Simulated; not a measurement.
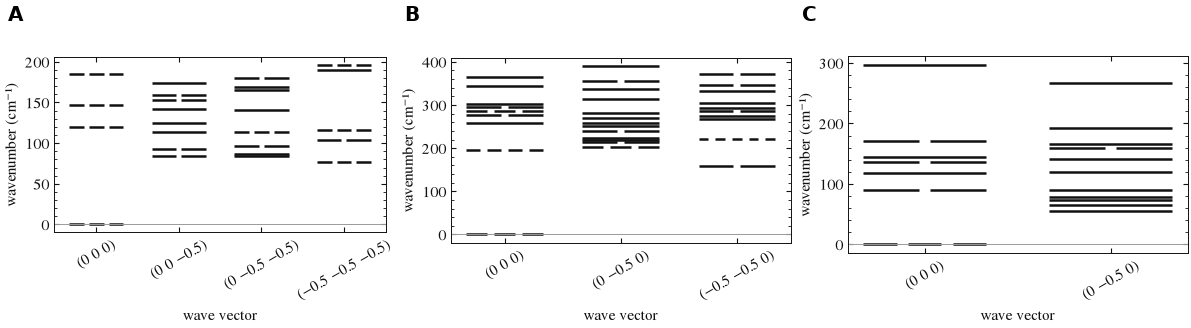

Each panel shows the phonon frequencies at several wave vectors (in fractions of the reciprocal vectors of the given cell) for one of these solids: MgTe, P6_3/mmc (No. 194), 26.7 Å³/atom; RuPt₃, Pm-3m (No. 221), 15.2 Å³/atom; TiSi₄Mo, P4/mmm (No. 123), 13.9 Å³/atom.

Computed with an electronic-structure code: harmonic phonon frequencies at the irreducible points of a q mesh with atoms at rest in the given cell, q in fractions of the reciprocal cell vectors, no long-range term at q = 0, imaginary frequencies are negative, the first points where there are many; plane waves with PAW datasets. Level: PBE, no spin polarisation.

Which panel belongs to which solid?

A is RuPt₃ (modes from 0.0 to 196.1 cm⁻¹); B is TiSi₄Mo (modes from 0.0 to 389.7 cm⁻¹); C is MgTe (modes from 0.0 to 296.5 cm⁻¹).

For MgTe, limits of the calculation: response not fully shown to be converged on the k mesh.

For RuPt₃, limits of the calculation: levels loosely converged; metal sensitive to the k mesh.

For TiSi₄Mo, limits of the calculation: levels loosely converged; metal sensitive to the k mesh.

Time and hardware: 3 timed runs behind this (PBE phonon) took 3.5 to 27 min of wall time each, on one thread of Intel Xeon 6975P-C (Granite Rapids) or Intel Xeon Platinum 8375C (Ice Lake). The hosts were shared, and the program was a development build.
